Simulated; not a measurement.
Single-point calculation, with input and output: NbMo11Te24 (part 2 of 2)

The same run, continued: NbMo11Te24 (defect cell, 36 atoms in the cell); DFT PBE, scalar-relativistic, plane waves, PAW, spin-polarised; cutoff 420 eV, 2×1×1 k-mesh, Gaussian smearing of 0.05 eV, collinear spins. The structure derives from a Materials Project entry.

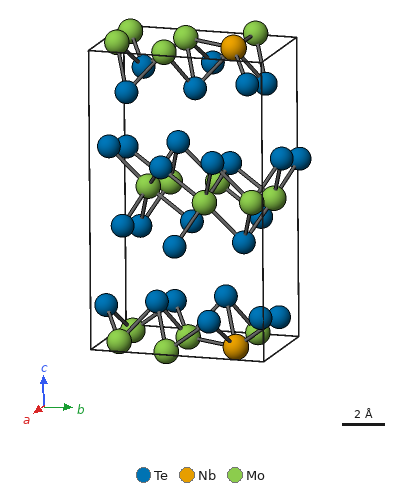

Figure 1. The structure (ball-and-stick view of the cell of the calculation, seen slightly off an axis). An atom can appear more than once, as a periodic image.

### Output, continued
```
--- Forces (eV/Å), atoms counted from 1 ---
  atom   1  Te    -0.00574032     0.00117051     0.00020841
  atom   2  Te     0.00267779     0.00772816    -0.00366593
  atom   3  Te     0.00180349     0.00367866    -0.00044534
  atom   4  Te     0.00281490     0.00290643     0.00125074
  atom   5  Te    -0.00487734     0.00520359     0.00285475
  atom   6  Te     0.00364220    -0.00007531     0.00407274
  atom   7  Te     0.00042827     0.00758079     0.00145124
  atom   8  Te     0.00124943     0.00200481     0.00033401
  atom   9  Te    -0.00118588    -0.00829338    -0.00050599
  atom  10  Te     0.00260229     0.00661401    -0.00075775
  atom  11  Te    -0.00234130     0.00877197     0.00105053
  atom  12  Te    -0.00112623    -0.00661999     0.00079261
  atom  13  Te     0.00035745     0.00019319     0.00165765
  atom  14  Te     0.00054403    -0.00114021     0.00129964
  atom  15  Te     0.00035579    -0.00109537     0.00076509
  atom  16  Te    -0.00040962     0.00144010    -0.00108199
  atom  17  Te    -0.00047436     0.00013078    -0.00147298
  atom  18  Te    -0.00000103    -0.00003198    -0.00122079
  atom  19  Te    -0.00056584     0.00010979     0.00218319
  atom  20  Te    -0.00111108     0.00026696     0.00140786
  atom  21  Te    -0.00073049    -0.00001723     0.00067411
  atom  22  Te     0.00031467    -0.00023004    -0.00151516
  atom  23  Te     0.00018149    -0.00057358    -0.00268523
  atom  24  Te     0.00100322    -0.00008497    -0.00150031
  atom  25  Nb     0.00226023    -0.00944282    -0.00651323
  atom  26  Mo    -0.00373491    -0.00289745     0.00189922
  atom  27  Mo    -0.00911473    -0.00703357    -0.00121094
  atom  28  Mo     0.00883332    -0.00479809     0.00091763
  atom  29  Mo    -0.00101314    -0.00639013    -0.00119344
  atom  30  Mo     0.00384619    -0.00016586    -0.00025030
  atom  31  Mo     0.00287436    -0.00025466     0.00167633
  atom  32  Mo     0.00263207     0.00290476     0.00158492
  atom  33  Mo     0.00136199    -0.00112317     0.00054916
  atom  34  Mo    -0.00245343     0.00007939    -0.00067732
  atom  35  Mo    -0.00208361     0.00015134    -0.00097909
  atom  36  Mo    -0.00285308    -0.00067239    -0.00093784
  max |Σ_I F_I| component: 3.32e-5 eV/Å
--- Band table (eV) ---
  k-point 0 ↑: bands = ["-50.0653", "-50.0463", "-50.0450", "-50.0143", "-50.0127", "-50.0013", "-49.9998", "-49.9471", "-49.9386", "-49.8862", ... 122 levels left out ..., "-24.3250", "-24.3240", "-24.3183", "-24.3177", "-24.2977", "-24.2588", "-24.2472", "-24.2334", "-24.2009", "-24.1712", "-24.1563", "-24.1274", "-24.1259", "-24.0930", "-24.0919", "-24.0834", "-24.0591", "-24.0403", "-24.0211", "-24.0091", "-24.0086", "-23.9848", "-23.9826", "-23.9685", "-23.9675", "-23.9349", "-23.8924", "-23.8884", "-23.8877",
      "-23.8658", "-23.8399", "-23.7932", "-23.7906", "-19.9618", "-19.9256", "-19.8093", "-1.7722", "-1.6001", "-0.8708", "-0.6220", "-0.4281", "-0.4218", "-0.2917", "-0.2573", "-0.0493", "-0.0425", "-0.0197", "0.0654", "0.0986", "0.1146", "0.1190", "0.1248", "0.2018", "0.2373", "0.2529", "0.3311", "0.5621", "0.5666", "0.6293", "0.6548", "5.4550", "5.6357", "5.7660", "5.9905", "5.9923", "6.0460", "6.1606", "6.3219", "6.4276",
      "6.4391", "6.5354", "6.5568", "6.5713", "6.5849", "6.6637", "6.6735", "6.7651", "6.8757", "6.9729", "6.9760", "7.0584", "7.1267", "7.1311", "7.1571", "7.2127", "7.2639", "7.4692", "7.5147", "7.5958", "7.6017", "7.8689", "7.9420", "7.9539", "7.9898", "7.9943", "8.1355", "8.1392", "8.2129", "8.2449", "8.3093", "8.3220", "8.5737", "8.6680", "8.6875", "8.7468", "8.7652", "8.7944", "8.8013", "8.8793",
      "8.8988", "8.9378", "9.2043", "9.2695", "9.2910", "9.2961", "9.3087", "9.4104", "9.4193", "9.4338", "9.4938", "9.5353", "9.5831", "9.6814", "9.6920", "9.7102", "9.7611", "9.7764", "9.8301", "9.8766", "9.9354", "9.9760", "10.0025", "10.0344", "10.0550", "10.1506", "10.1986", "10.2324", "10.4100", "10.4553", "10.6330", "10.7314", "10.8737", "11.0654", "11.2682", "11.5610", "11.5907", "11.7396", "11.7560", "11.8365",
      "11.9847", "12.0484", "12.0516", "12.1361", "12.1482", "12.3344", "12.3984", "12.4014", "12.4147", "12.5118", "12.5893", "12.7156", "12.7300", "12.7645", "12.8666", "12.9246", "12.9793", "13.0735", "13.1350", "13.1725", "13.1869", "13.2749", "13.3122", "13.3355", "13.4364", "13.5149", "13.5267", "13.5713", "13.6349", "13.7939", "13.8703", "14.0679", "14.0752", "14.0943", "14.1760", "14.1887", "14.2113", "14.2455", "14.2661", "14.3376",
      "14.4558", "14.5208", "14.6820", "15.6514", "15.7000", "15.8852", "15.9930", "16.0098", "16.3127", "16.3218", "16.4494"]
  k-point 1 ↑: bands = ["-50.0605", "-50.0589", "-50.0311", "-50.0256", "-50.0053", "-50.0036", "-49.9997", "-49.9472", "-49.9385", "-49.8862", ... 122 levels left out ..., "-24.3437", "-24.3336", "-24.2923", "-24.2911", "-24.2646", "-24.2633", "-24.2603", "-24.2404", "-24.1808", "-24.1653", "-24.1580", "-24.1563", "-24.1067", "-24.0985", "-24.0826", "-24.0788", "-24.0778", "-24.0344", "-24.0246", "-24.0040", "-23.9965", "-23.9948", "-23.9915", "-23.9849", "-23.9432", "-23.9322", "-23.9184", "-23.8979", "-23.8766",
      "-23.8748", "-23.8422", "-23.7980", "-23.7942", "-19.9619", "-19.9259", "-19.8100", "-1.1728", "-1.1541", "-1.0293", "-0.9676", "-0.5274", "-0.4986", "-0.4056", "-0.3970", "-0.3467", "-0.2870", "-0.2311", "-0.2004", "0.1947", "0.2068", "0.2131", "0.2185", "0.2995", "0.3149", "0.3556", "0.3995", "0.4688", "0.4825", "0.5429", "0.5649", "5.9969", "6.0124", "6.1816", "6.1823", "6.2578", "6.3178", "6.3680", "6.3827", "6.4228",
      "6.4380", "6.5395", "6.5515", "6.6055", "6.6099", "6.6980", "6.7984", "6.9958", "6.9994", "7.0976", "7.1152", "7.2633", "7.2704", "7.2963", "7.3179", "7.3808", "7.4069", "7.4157", "7.4673", "7.6697", "7.6801", "7.8349", "7.8531", "7.9959", "8.0173", "8.2715", "8.2941", "8.3039", "8.3433", "8.4198", "8.4538", "8.4826", "8.4849", "8.5207", "8.5395", "8.5657", "8.6180", "8.6237", "8.6668", "8.6922",
      "8.7057", "8.8128", "8.8913", "9.0770", "9.0778", "9.1918", "9.2391", "9.3691", "9.3931", "9.4667", "9.4718", "9.4781", "9.4833", "9.5000", "9.5436", "9.5916", "9.6127", "9.6352", "9.6534", "9.7031", "9.7371", "9.7822", "9.7981", "9.8856", "9.9718", "10.0433", "10.0751", "10.1193", "10.1590", "10.2683", "10.3780", "10.4516", "10.4595", "10.7347", "10.7613", "11.3487", "11.3517", "11.5131", "11.5755", "11.8347",
      "11.8385", "11.9087", "12.0745", "12.1127", "12.1496", "12.2326", "12.3567", "12.3724", "12.4374", "12.5094", "12.5499", "12.5771", "12.6069", "12.6295", "12.7011", "12.7535", "12.8113", "12.8600", "12.8827", "12.9566", "12.9689", "13.1455", "13.1626", "13.2400", "13.2672", "13.3384", "13.3961", "13.4182", "13.4495", "13.4715", "13.5406", "13.6466", "13.7115", "13.7541", "13.8036", "14.3897", "14.4386", "14.4439", "14.4822", "14.5041",
      "14.5579", "14.6858", "14.7700", "16.1894", "16.1958", "16.2761", "16.2958", "16.4767", "16.4986", "16.7494", "16.7666"]
  k-point 0 ↓: bands = ["-50.0653", "-50.0463", "-50.0450", "-50.0143", "-50.0127", "-50.0013", "-49.9998", "-49.9471", "-49.9386", "-49.8862", ... 122 levels left out ..., "-24.3250", "-24.3240", "-24.3183", "-24.3177", "-24.2977", "-24.2588", "-24.2472", "-24.2334", "-24.2009", "-24.1712", "-24.1563", "-24.1274", "-24.1259", "-24.0930", "-24.0919", "-24.0834", "-24.0591", "-24.0403", "-24.0211", "-24.0091", "-24.0086", "-23.9848", "-23.9826", "-23.9685", "-23.9675", "-23.9349", "-23.8924", "-23.8884", "-23.8877",
      "-23.8658", "-23.8399", "-23.7932", "-23.7906", "-19.9618", "-19.9256", "-19.8093", "-1.7722", "-1.6001", "-0.8708", "-0.6220", "-0.4281", "-0.4218", "-0.2917", "-0.2573", "-0.0493", "-0.0425", "-0.0197", "0.0654", "0.0986", "0.1146", "0.1190", "0.1248", "0.2018", "0.2373", "0.2529", "0.3311", "0.5621", "0.5666", "0.6293", "0.6548", "5.4550", "5.6357", "5.7660", "5.9905", "5.9923", "6.0460", "6.1606", "6.3219", "6.4276",
      "6.4391", "6.5354", "6.5568", "6.5713", "6.5849", "6.6637", "6.6735", "6.7651", "6.8757", "6.9729", "6.9760", "7.0584", "7.1267", "7.1311", "7.1571", "7.2127", "7.2639", "7.4692", "7.5147", "7.5958", "7.6017", "7.8689", "7.9420", "7.9539", "7.9898", "7.9943", "8.1355", "8.1392", "8.2129", "8.2449", "8.3093", "8.3220", "8.5737", "8.6680", "8.6875", "8.7468", "8.7652", "8.7944", "8.8013", "8.8793",
      "8.8988", "8.9378", "9.2043", "9.2695", "9.2910", "9.2961", "9.3087", "9.4104", "9.4193", "9.4338", "9.4938", "9.5353", "9.5831", "9.6814", "9.6920", "9.7102", "9.7611", "9.7764", "9.8301", "9.8766", "9.9354", "9.9760", "10.0025", "10.0344", "10.0550", "10.1506", "10.1986", "10.2324", "10.4100", "10.4553", "10.6330", "10.7314", "10.8737", "11.0654", "11.2682", "11.5610", "11.5907", "11.7396", "11.7560", "11.8365",
      "11.9847", "12.0484", "12.0516", "12.1361", "12.1482", "12.3344", "12.3984", "12.4014", "12.4147", "12.5118", "12.5893", "12.7156", "12.7300", "12.7645", "12.8666", "12.9246", "12.9793", "13.0735", "13.1350", "13.1725", "13.1869", "13.2749", "13.3122", "13.3355", "13.4364", "13.5149", "13.5267", "13.5713", "13.6349", "13.7939", "13.8703", "14.0679", "14.0752", "14.0943", "14.1760", "14.1887", "14.2113", "14.2455", "14.2661", "14.3376",
      "14.4558", "14.5208", "14.6820", "15.6514", "15.7000", "15.8852", "15.9930", "16.0098", "16.3127", "16.3218", "16.4494"]
  k-point 1 ↓: bands = ["-50.0605", "-50.0589", "-50.0311", "-50.0256", "-50.0053", "-50.0036", "-49.9997", "-49.9472", "-49.9385", "-49.8862", ... 122 levels left out ..., "-24.3437", "-24.3336", "-24.2923", "-24.2911", "-24.2646", "-24.2633", "-24.2603", "-24.2404", "-24.1808", "-24.1653", "-24.1580", "-24.1563", "-24.1067", "-24.0985", "-24.0826", "-24.0788", "-24.0778", "-24.0344", "-24.0246", "-24.0040", "-23.9965", "-23.9948", "-23.9915", "-23.9849", "-23.9432", "-23.9322", "-23.9184", "-23.8979", "-23.8766",
      "-23.8748", "-23.8422", "-23.7980", "-23.7942", "-19.9619", "-19.9259", "-19.8100", "-1.1728", "-1.1541", "-1.0293", "-0.9676", "-0.5274", "-0.4986", "-0.4056", "-0.3970", "-0.3467", "-0.2870", "-0.2311", "-0.2004", "0.1947", "0.2068", "0.2131", "0.2185", "0.2995", "0.3149", "0.3556", "0.3995", "0.4688", "0.4825", "0.5429", "0.5649", "5.9969", "6.0124", "6.1816", "6.1823", "6.2578", "6.3178", "6.3680", "6.3827", "6.4228",
      "6.4380", "6.5395", "6.5515", "6.6055", "6.6099", "6.6980", "6.7984", "6.9958", "6.9994", "7.0976", "7.1152", "7.2633", "7.2704", "7.2963", "7.3179", "7.3808", "7.4069", "7.4157", "7.4673", "7.6697", "7.6801", "7.8349", "7.8531", "7.9959", "8.0173", "8.2715", "8.2941", "8.3039", "8.3433", "8.4198", "8.4538", "8.4826", "8.4849", "8.5207", "8.5395", "8.5657", "8.6180", "8.6237", "8.6668", "8.6922",
      "8.7057", "8.8128", "8.8913", "9.0770", "9.0778", "9.1918", "9.2391", "9.3691", "9.3931", "9.4667", "9.4718", "9.4781", "9.4833", "9.5000", "9.5436", "9.5916", "9.6127", "9.6352", "9.6534", "9.7031", "9.7371", "9.7822", "9.7981", "9.8856", "9.9718", "10.0433", "10.0751", "10.1193", "10.1590", "10.2683", "10.3780", "10.4516", "10.4595", "10.7347", "10.7613", "11.3487", "11.3517", "11.5131", "11.5755", "11.8347",
      "11.8385", "11.9087", "12.0745", "12.1127", "12.1496", "12.2326", "12.3567", "12.3724", "12.4374", "12.5094", "12.5499", "12.5771", "12.6069", "12.6295", "12.7011", "12.7535", "12.8113", "12.8600", "12.8827", "12.9566", "12.9689", "13.1455", "13.1626", "13.2400", "13.2672", "13.3384", "13.3961", "13.4182", "13.4495", "13.4715", "13.5406", "13.6466", "13.7115", "13.7541", "13.8036", "14.3897", "14.4386", "14.4439", "14.4822", "14.5041",
      "14.5579", "14.6858", "14.7700", "16.1894", "16.1958", "16.2761", "16.2958", "16.4767", "16.4986", "16.7494", "16.7666"]
--- Löwdin populations: 36 sites ---
  site symbol       q [e]    m [muB]
     0     Te     15.9632    -0.0000
     1     Te     15.9466    -0.0000
     2     Te     15.9385    -0.0000
     3     Te     15.9732    -0.0000
     4     Te     15.9576    -0.0000
     5     Te     15.9446    -0.0000
     6     Te     15.9058    -0.0000
     7     Te     15.9122    -0.0000
     8     Te     15.8589    -0.0000
     9     Te     15.8751    -0.0000
    10     Te     15.9073    -0.0000
    11     Te     15.8661    -0.0000
    12     Te     15.8766     0.0000
    13     Te     15.8787    -0.0000
    14     Te     15.8774    -0.0000
    15     Te     15.8782     0.0000
    16     Te     15.8739    -0.0000
    17     Te     15.8777    -0.0000
    18     Te     15.9560     0.0000
    19     Te     15.9524     0.0000
    20     Te     15.9519     0.0000
    21     Te     15.9556     0.0000
    22     Te     15.9554     0.0000
    23     Te     15.9572     0.0000
    24     Nb     12.9970    -0.0000
    25     Mo     13.9808     0.0000
    26     Mo     13.9787     0.0000
    27     Mo     13.9870     0.0000
    28     Mo     13.9860     0.0000
    29     Mo     13.9800    -0.0000
    30     Mo     13.9721    -0.0000
    31     Mo     13.9727    -0.0000
    32     Mo     13.9731    -0.0000
    33     Mo     13.9722    -0.0000
    34     Mo     13.9720     0.0000
    35     Mo     13.9720     0.0000
  spilling = 0.004022 (of n_electrons = 551.000000)
--- Bader charges: 36 sites ---
  site symbol  charge [e]  shift [e]    m [muB]
     0     Te     -0.3538     0.0001     0.0000
     1     Te     -0.2926     0.0001     0.0000
     2     Te     -0.2837     0.0001     0.0000
     3     Te     -0.3570     0.0001     0.0000
     4     Te     -0.3454     0.0001     0.0000
     5     Te     -0.2818     0.0001     0.0000
     6     Te     -0.3575     0.0004     0.0000
     7     Te     -0.3613     0.0003     0.0000
     8     Te     -0.2620     0.0004     0.0000
     9     Te     -0.2775     0.0004     0.0000
    10     Te     -0.3507     0.0004     0.0000
    11     Te     -0.2706     0.0004     0.0000
    12     Te     -0.2756     0.0004     0.0000
    13     Te     -0.2778     0.0004     0.0000
    14     Te     -0.2761     0.0004     0.0000
    15     Te     -0.2773     0.0004     0.0000
    16     Te     -0.2733     0.0004     0.0000
    17     Te     -0.2766     0.0004     0.0000
    18     Te     -0.2974     0.0001     0.0000
    19     Te     -0.2950     0.0001     0.0000
    20     Te     -0.2944     0.0001     0.0000
    21     Te     -0.2975     0.0001     0.0000
    22     Te     -0.2973     0.0001     0.0000
    23     Te     -0.2988     0.0001     0.0000
    24     Nb      1.0282     0.0005     0.0000
    25     Mo      0.5567     0.0004     0.0000
    26     Mo      0.5604     0.0005     0.0000
    27     Mo      0.5159     0.0005     0.0000
    28     Mo      0.5165     0.0004     0.0000
    29     Mo      0.5680     0.0005     0.0000
    30     Mo      0.5813     0.0005     0.0000
    31     Mo      0.5807     0.0005     0.0000
    32     Mo      0.5801     0.0005     0.0000
    33     Mo      0.5811     0.0005     0.0000
    34     Mo      0.5811     0.0005     0.0000
    35     Mo      0.5810     0.0005     0.0000
  estimated error of the sums over rays = 7.9e-4 e
```

### Results in brief

```csv
quantity,value
outcome,converged
electrons treated,551
free energy,−226598.0425 eV
Fermi energy,11.167 eV
gap on the k-point mesh,none (metallic)
net moment of the cell,0.00 μB
integrated absolute moment,0.00 μB
largest force (length of the vector),0.012 eV/Å
hardware,"8 threads of Arm Neoverse N1, 98 GiB of memory available, shared host"
wall time,2.2 min (CPU time 17 min)
peak memory,4.9 GiB
```

### Remarks

Warnings of the run: some starting moments were not kept. The k-point mesh is coarse for a cell of this size, so the results may not be converged.
